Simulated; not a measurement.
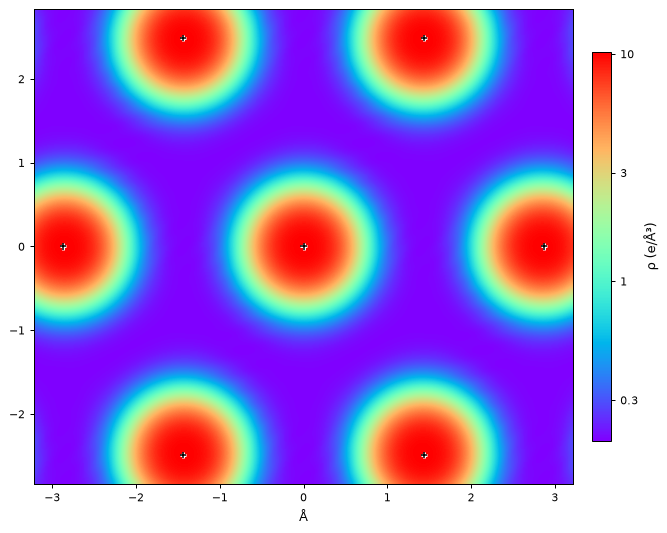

The valence pseudo-density on a plane through atoms (crosses mark nuclei in the plane).

Method: DFT PBEsol, scalar-relativistic, plane waves, PAW.

Candidates:
A. Ti, a = 2.87 Å, b = 2.87 Å, c = 14.06 Å, α = 90.00°, β = 90.00°, γ = 60.00°. Space group Fm-3m; computed without spin polarisation.
B. Cu3Sn, a = 4.24 Å, b = 5.44 Å, c = 4.80 Å, α = 90.00°, β = 90.00°, γ = 90.00°. Space group Pmmn; computed without spin polarisation.
C. Sn, a = 5.70 Å, b = 5.70 Å, c = 3.20 Å, α = 90.00°, β = 90.00°, γ = 90.00°. Space group I4₁/amd; a structure from a database of computed crystals, not necessarily the ambient phase; changed on purpose from its base cell (strain -0.030 along x and y, +0.000 along z, atoms carried along); computed pressure about 2 GPa in this cell.

Q: Which system is this?

A: Candidate A: Ti on the (001) plane of the calculation cell, which holds Ti. Ti–Ti (2.87 Å): ρ is about 0.2 e/Å³ halfway.

Time and hardware: 3 timed runs behind this (inputs of 2 to 8 atoms) needed 23 to 49 s of wall time each, on 1 to 4 threads of AMD EPYC 9B45 (Zen 5) or Intel Xeon Platinum 8259CL (Skylake/Cascade Lake). The hosts were shared, so the times are rough. The program was a development build.
